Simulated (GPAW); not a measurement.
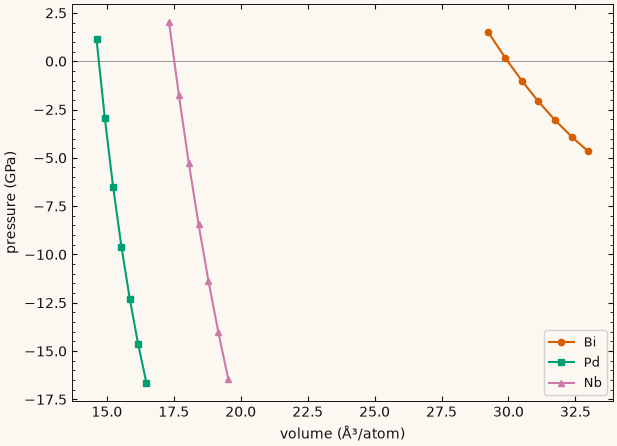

The plot gives the computed pressure against volume, with one curve for each element, for Bi, Nb and Pd (all in space group Im-3m (No. 229)).

Computed with GPAW 26.7.0: PAW DFT in plane waves, on a grid or in atomic orbitals, no spin polarisation; energies at scaled volumes of the given cell, shape and fractions fixed, counted from the fit's minimum, third-order Birch-Murnaghan fit. Level: PBEsol.

```csv
setting,value
occupations,Fermi–Dirac
smearing width,0.05 eV
potentials,PAW data sets made by gpaw setup for the functional
wave cutoff,600 eV
```

Settings that differ: Bi: k mesh 9×9×9; Pd: k mesh 12×12×12; Nb: k mesh 11×11×11.

Question: Order the curves by fitted equilibrium volume, smallest first.

Answer: Pd 14.698, Nb 17.523, Bi 29.980 Å³/atom.

Question: Order the curves by fitted bulk modulus, smallest first.

Answer: Bi 59.7, Nb 181.4, Pd 199.8 GPa.

Question: For Bi: how does the pressure vary with volume?

Answer: It falls from 1.49 GPa at volume 29.25 Å³/atom to −4.67 GPa at 32.98 Å³/atom, and changes sign near 29.97 Å³/atom.

Question: For Pd: read off the course of the pressure.

Answer: It falls from 1.14 GPa at volume 14.61 Å³/atom to −16.66 GPa at 16.48 Å³/atom, and changes sign near 14.70 Å³/atom.

Limits of the calculation: spin-orbit coupling left out, heavy elements (Bi).

Timing: 3 timed runs behind this (PBEsol equation of state) took 33 to 83 s of wall time each, on one thread of AMD EPYC 9B14 (Zen 4) or Arm Neoverse V1. The hosts were shared, so the times are rough.
